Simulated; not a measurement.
# Mending a single-point calculation on WSi2

System: WSi2 (slab, 12 atoms in the cell).
Method of the first run: DFT r2SCAN, scalar-relativistic, plane waves, PAW, no spin polarisation.

The structure derives from an entry of the Crystallography Open Database. The run did not end well. Text and figures count atoms from 1; the logs count them from 0 in places.

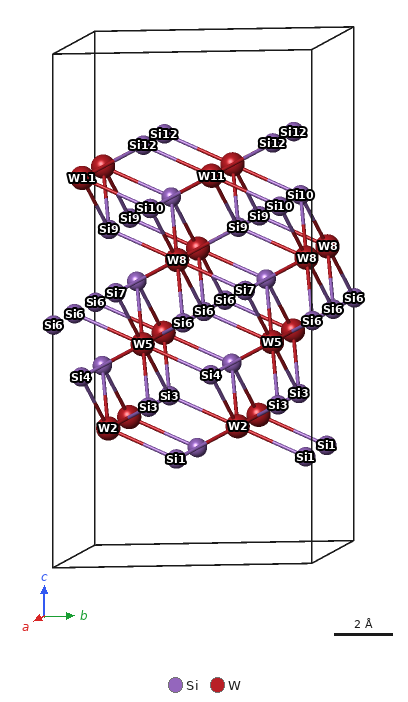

**Figure 1.** The structure (ball-and-stick view of the 2 × 2 repeat of the cell, with the vacuum cut short, seen slightly off an axis; atoms are numbered from 1 in the order of the input). An atom can appear more than once, as a periodic image.

### Input file, the first run
```yaml
crystal:
  lattice:
    - [3.2112931011, 0.0, 0.0]
    - [-1.6056465505, 4.2197285864, 0.0]
    - [0.0, 0.0, 25.8978695058]
  atoms:
    - { symbol: Si, position: [0.4311338902, 0.8622677803, 0.2895991116] }
    - { symbol: W, position: [0.144787432, 0.2895748639, 0.3279937592] }
    - { symbol: Si, position: [0.8584409738, 0.7168819476, 0.3663884069] }
    - { symbol: Si, position: [0.5759213221, 0.1518426443, 0.4042699387] }
    - { symbol: W, position: [0.2895748639, 0.5791497279, 0.4426645864] }
    - { symbol: Si, position: [0.0032284058, 0.0064568115, 0.4810592341] }
    - { symbol: Si, position: [0.7207087541, 0.4414175082, 0.5189407659] }
    - { symbol: W, position: [0.4343622959, 0.8687245918, 0.5573354136] }
    - { symbol: Si, position: [0.1480158377, 0.2960316755, 0.5957300613] }
    - { symbol: Si, position: [0.8654961861, 0.7309923722, 0.6336115931] }
    - { symbol: W, position: [0.5791497279, 0.1582994558, 0.6720062408] }
    - { symbol: Si, position: [0.2928032697, 0.5856065394, 0.7104008884] }
basis:
  ecutwfc: 500
kpoints:
  mp_grid: { grid: [12, 8, 1] }
hamiltonian:
  xc: r2scan
scf:
  occupations: { method: gaussian, width: 0.1 }
  max_iter: 2
output:
  forces: true
  stress: true
  eigenvalues: true
efield:
  axis: 3
  dipole_correction: true
  ramp_width: 0.04
```

Command:
```bash
dft run input.yaml --threads 2 --pin off --max-ram 5120MiB --backend cpu --events-out ev --progress --plain --runs-dir out
```

Hardware: 2 threads of Intel Xeon (Granite Rapids), 32 GiB of memory available, shared host.

### Output, shortened to warnings, some set-up lines, iterations and results (the first run)
```
Warning: crystal.symmetry: narrowed to the stabiliser of the k-point mesh — unitary ops 2 → 1; excluded 1 operation that carries a point of the 12×8×1 mesh (shift [0, 0, 0]) off the mesh (the run samples exactly the mesh kpoints.mp_grid names, as under crystal.symmetry.detect: false, and its converged state has the mesh's symmetry, not the crystal's; ε∞, the Born charges and the force constants …
Error: did not converge after 2 iterations: dr2 = 7.93e-2 (threshold 1.00e-7), under the density mixer `msr1`, which `scf.mixing.algorithm: auto` chose by the deck's other keys (type `scf.mixing.algorithm: msr1` to keep it); raise `scf.max_iter`, which need not help a stalled SCF, or adjust the mixing (`scf.mixing`) or, under a smearing, its width (`scf.occupations.width`, in either direction: …
Basis set: ecut = 500 eV, 8921 PW (Γ), exchange–correlation on 96×144×768 points (64 copies of the dense FFT grid, shifted against one another)
Symmetry: 1 space group operations
k-points: 50 of 96 (time reversal used)
Initial density: superposition of atomic densities (neutral atoms: chi_scale 0, normalization atom), corrected by the library's trained network
[...]
SCF iter   1: F=—  HF=-46701.186119 eV  |F-HF|=—  |Δ(HF+E_count)|=         —  Δρ=5.35e-3  dr2=4.25e-1  dr2_τ=2.63e-1  ethr=1.77e-3  p=-0.000 e·Å  D=-2.45e-12 V/Å  ΔV_dip=0.00 …
SCF iter   2: F=—  HF=-46701.391411 eV  |F-HF|=—  |Δ(HF+E_count)|=   2.05e-1  Δρ=3.17e-3  dr2=7.93e-2  dr2_τ=6.44e-3  ethr=4.83e-4  p=-0.000 e·Å  D=-1.98e-5 V/Å  ΔV_dip=0.00 …
Error: did not converge after 2 iterations: dr2 = 7.93e-2 (threshold 1.00e-7), under the density mixer `msr1`, which `scf.mixing.algorithm: auto` chose by the deck's other keys (type `scf.mixing.algorithm: msr1` to keep it); raise `scf.max_iter`, which need not help a stalled SCF, or adjust the …
```

### What went wrong, and how is the input to be mended?

The run did not converge: “did not converge after 2 iterations: dr2 = 7.93e-2 (threshold 1.00e-7), under the density mixer `msr1`, which `scf.mixing.algorithm: auto` chose by the deck's other keys (type `scf.mixing.algorithm: msr1` to keep it) …” Its last values aren't those of a finished run. Warnings of the run: the k-point mesh lowers the symmetry that the run can use.

A run of the same system that converges differs from this input as follows (lines with − go, lines with + come):
```diff
-  max_iter: 2
+  max_iter: 100
+  amplitude: 0.1
```

### Output, shortened to warnings, some set-up lines, iterations and results (the second run)
```
Warning: crystal.symmetry: narrowed to the stabiliser of the k-point mesh — unitary ops 2 → 1; excluded 1 operation that carries a point of the 12×8×1 mesh (shift [0, 0, 0]) off the mesh (the run samples exactly the mesh kpoints.mp_grid names, as under crystal.symmetry.detect: false, and its converged state has the mesh's symmetry, not the crystal's; ε∞, the Born charges and the force constants …
Basis set: ecut = 500 eV, 8921 PW (Γ), exchange–correlation on 96×144×768 points (64 copies of the dense FFT grid, shifted against one another)
Symmetry: 1 space group operations
k-points: 50 of 96 (time reversal used)
Initial density: superposition of atomic densities (neutral atoms: chi_scale 0, normalization atom), corrected by the library's trained network
[...]
SCF iter   1: F=—  HF=-46701.593811 eV  |F-HF|=—  |Δ(HF+E_count)|=         —  Δρ=1.27e-2  dr2=2.16e1  dr2_τ=3.27e-1  ethr=1.77e-3  p=-0.000 e·Å  D=-2.45e-12 V/Å  ΔV_dip=0.00 …
SCF iter   2: F=—  HF=-46701.608447 eV  |F-HF|=—  |Δ(HF+E_count)|=   1.46e-2  Δρ=9.07e-3  dr2=1.05e1  dr2_τ=1.36e-1  ethr=1.77e-3  p=0.161 e·Å  D=8.32e-2 V/Å  ΔV_dip=-2.16 eV …
SCF iter   3: F=—  HF=-46701.378182 eV  |F-HF|=—  |Δ(HF+E_count)|=   2.30e-1  Δρ=1.82e-3  dr2=5.80e-2  dr2_τ=2.02e-3  ethr=1.77e-3  p=0.099 e·Å  D=5.11e-2 V/Å  ΔV_dip=-1.32 …
SCF iter   4: F=—  HF=-46701.383335 eV  |F-HF|=—  |Δ(HF+E_count)|=   5.15e-3  Δρ=7.47e-4  dr2=1.54e-2  dr2_τ=5.60e-4  ethr=6.59e-5  p=0.099 e·Å  D=5.13e-2 V/Å  ΔV_dip=-1.33 …
SCF iter   5: F=—  HF=-46701.383202 eV  |F-HF|=—  |Δ(HF+E_count)|=   1.33e-4  Δρ=3.10e-4  dr2=1.04e-3  dr2_τ=4.80e-5  ethr=1.75e-5  p=0.101 e·Å  D=5.21e-2 V/Å  ΔV_dip=-1.35 …
SCF iter   6: F=—  HF=-46701.383268 eV  |F-HF|=—  |Δ(HF+E_count)|=   6.63e-5  Δρ=7.87e-5  dr2=1.31e-4  dr2_τ=2.09e-6  ethr=1.18e-6  p=0.101 e·Å  D=5.23e-2 V/Å  ΔV_dip=-1.36 …
SCF iter   7: F=—  HF=-46701.383281 eV  |F-HF|=—  |Δ(HF+E_count)|=   1.22e-5  Δρ=2.94e-5  dr2=1.01e-5  dr2_τ=3.65e-7  ethr=1.49e-7  p=0.101 e·Å  D=5.22e-2 V/Å  ΔV_dip=-1.35 …
SCF iter   8: F=—  HF=-46701.383527 eV  |F-HF|=—  |Δ(HF+E_count)|=   2.46e-4  Δρ=1.16e-5  dr2=1.47e-6  dr2_τ=2.29e-8  ethr=1.15e-8  p=0.101 e·Å  D=5.22e-2 V/Å  ΔV_dip=-1.35 …
SCF iter   9: F=—  HF=-46701.383527 eV  |F-HF|=—  |Δ(HF+E_count)|=   1.90e-7  Δρ=3.96e-6  dr2=1.24e-7  dr2_τ=2.57e-9  ethr=1.67e-9  p=0.101 e·Å  D=5.22e-2 V/Å  ΔV_dip=-1.35 …
SCF iter  10: F=-46701.383527 eV  HF=-46701.383527 eV  |F-HF|=6.68e-9  |Δ(HF+E_count)|=   2.79e-8  Δρ=1.29e-6  dr2=1.25e-8  dr2_τ=1.44e-9  ethr=1.14e-10  p=0.101 e·Å  …
SCF 1 converged in 10 iterations: F = -46701.383527 eV  dr2 = 1.25e-8
SCF converged after 10 iterations
Free energy (F): -46701.383527 eV
Harris-Foulkes:  -46701.383527 eV  (|F-HF|=6.68e-9)
Internal energy: -46701.357623 eV  (E = F + TS)
E sigma→0 (E₀):  -46701.370575 eV
Entropy (-TS):   -0.025904 eV (-2.159 meV/atom)
Fermi energy:    4.728483 eV
Dipole field:    D = 0.052149 V/Å  (p = 0.101138 e·Å, saw-weighted, corrected)
Work function:   not extracted (applied field tilts the vacuum); planar V_es + V_field profile in the machine report
Levels:          The Fermi level and band energies are counted from a zero that moves with the ramp; work functions are not
--- Per-component energies (eV) ---
  E_band       = -1384.612144
  E_kinetic    = 2149.197609
  E_local      = -69950.995979  (includes V_loc(G=0)·N_el)
  E_nonlocal   = 198.404610
  E_hartree    = 34077.463251
  E_xc         = -1416.890502
  E_vxc        = -1453.612055  (∫ρ·V_xc dr)
  E_paw        = -38528.703216  (= ΣΔE_a)
  E_vpaw       = -554.138068  (= ΣTr[D̂ρ^β])
  E_aug_tail   = -0.000174  (compensation charges beyond the density's cutoff)
  E_vtau       = 71.609488  (kinetic-family band-sum trace: ∫τ·v_τ [+ j·A + Jᵃ·Aᵃ] dr)
  E_efield     = -0.007477  (sawtooth field / dipole correction)
  E_vefield    = -0.004840  (∫n·V_field dr)
  E_ewald      = 26773.137515
  E_core_change = -2.963259  (= ΣΔE_core)
  E_smearing   = -0.025904  (= −TS)
  E_closure    = 0.000000  (closes the sum)
  Σ components = -46701.383527   (vs F -46701.383527, Δ=0.00e0)
--- Forces (eV/Å), atoms counted from 1 ---
  atom   1  Si     0.00488813     0.20076149     0.63559671
  atom   2  W     -0.01226226     0.05349270     0.84200829
  atom   3  Si    -0.00057993    -0.00573957    -1.13042133
  atom   4  Si     0.00148148    -0.13148998    -0.59576587
  atom   5  W      0.00146727    -0.09739584     0.35497258
  atom   6  Si     0.00019836     0.10807789    -0.07072515
  atom   7  Si    -0.00014489    -0.10766517     0.06777417
  atom   8  W     -0.00164232     0.09786685    -0.34751713
  atom   9  Si    -0.00174455     0.13415453     0.59532948
  atom  10  Si     0.00076466     0.00702960     1.12615196
  atom  11  W      0.01359209    -0.05461614    -0.84157401
  atom  12  Si    -0.00601825    -0.20447256    -0.63586124
  max |Σ_I F_I| component: 3.15e-5 eV/Å
--- Stress (GPa, compression-positive) ---
       -3.397681      -0.007362       0.021742
       -0.007362      -1.670592      -0.823038
        0.021742      -0.823038      -2.118992
  P = ⅓ Tr σ = -2.3958 GPa (-23.958 kbar)
```

### The two runs side by side

```tsv
quantity	the first run	the second run
outcome	not converged	converged
free energy per atom (eV)	–	−3891.7820
gap on the mesh (eV)	–	0.00
largest force (eV/Å)	–	1.130
SCF iterations	–	10
irreducible k-points	–	50
plane waves at Γ	–	8921
wall time (shared host)	37 s	61 s
```

Notes on the second run: The program warns: the k-point mesh lowers the symmetry that the run can use. Spin–orbit coupling is left out, which matters for W.
